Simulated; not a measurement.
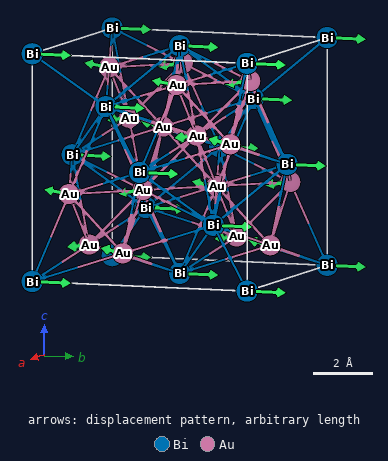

One vibrational mode of crystalline BiAu2 at the zone centre. The green arrows are the displacements of the atoms (eigenvector over the root of the mass), of arbitrary overall length and sign. Style: ball-and-stick. Shown: the conventional cell (4 times the calculation's cell), slightly off an axis. Lengths and directions refer to the drawn axes.

These are results of an electronic-structure code, DFT LDA, scalar-relativistic, plane waves, PAW, not measurements.

Input
```yaml
crystal:
  lattice:
    - [0.0, 3.9392494317, 3.9392494317]
    - [3.9392494317, 0.0, 3.9392494317]
    - [3.9392494317, 3.9392494317, 0.0]
  atoms:
    - { symbol: Bi, position: [0.0, 0.0, 0.0] }
    - { symbol: Bi, position: [0.25, 0.25, 0.25] }
    - { symbol: Au, position: [0.625, 0.625, 0.625] }
    - { symbol: Au, position: [0.125, 0.625, 0.625] }
    - { symbol: Au, position: [0.625, 0.625, 0.125] }
    - { symbol: Au, position: [0.625, 0.125, 0.625] }
basis:
  ecutwfc: 420
kpoints:
  mp_grid: { grid: [8, 8, 8] }
hamiltonian:
  xc: lda
scf:
  occupations: { method: fermi_dirac, width: 0.15 }
output:
  eigenvalues: true
phonons:
  method: dfpt
  eigenvectors: true
```

Run as
```bash
dft run input.yaml --threads 2 --pin off --max-ram 6144MiB --backend cpu --events-out ev --progress --plain --runs-dir out
```

The frequencies depend somewhat on the k-mesh and the smearing.

**Give the symmetry, activity and frequency of this mode.**

This is the T₁u mode (triply degenerate; one member of the set is drawn) at 59 cm⁻¹, optical level 2 of 6, counted from below, infrared-active by symmetry. The kinetic energy is shared as Bi 64 %, Au 36 %. The crystal is a metal, so free carriers screen the infrared response.

Run time: the LDA phonon run behind this took 3.8 min of wall time on 2 threads of Arm Neoverse V1, with a peak memory of 3.1 GiB. The host was shared, so the time is rough. The program was a development build.
